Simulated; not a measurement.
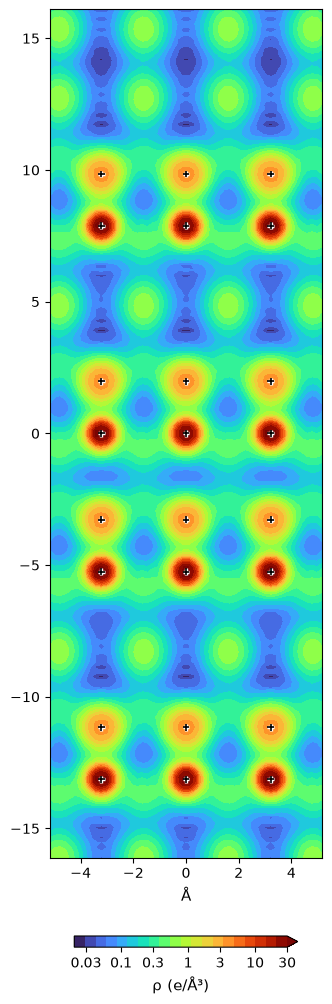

The valence charge density (pseudo) on a plane through atoms (crosses mark nuclei in the plane).

Theory: DFT PBE, scalar-relativistic, plane waves, PAW.

Candidates:
A. C, a = 2.52 Å, b = 2.52 Å, c = 8.30 Å, α = 90.00°, β = 90.00°, γ = 120.00°. Space group P6₃/mmc.
B. TaN, a = 2.95 Å, b = 2.95 Å, c = 2.90 Å, α = 90.00°, β = 90.00°, γ = 120.00°. Space group P-6m2.
C. GaN (interface cell), a = 3.22 Å, b = 3.22 Å, c = 31.51 Å, α = 90.00°, β = 90.00°, γ = 120.00°. 

Which system is this?

Answer. Candidate C: GaN on the (010) plane of the calculation cell, which holds Ga and N. Ga–N (1.97 Å): ρ is about 0.76 e/Å³ halfway.

Run times: 3 timed runs behind this took 14 s to 5.2 min of wall time each, on 1 to 2 threads of AMD EPYC 9R45 (Zen 5) or Arm Neoverse N1. Shared hosts; development build.
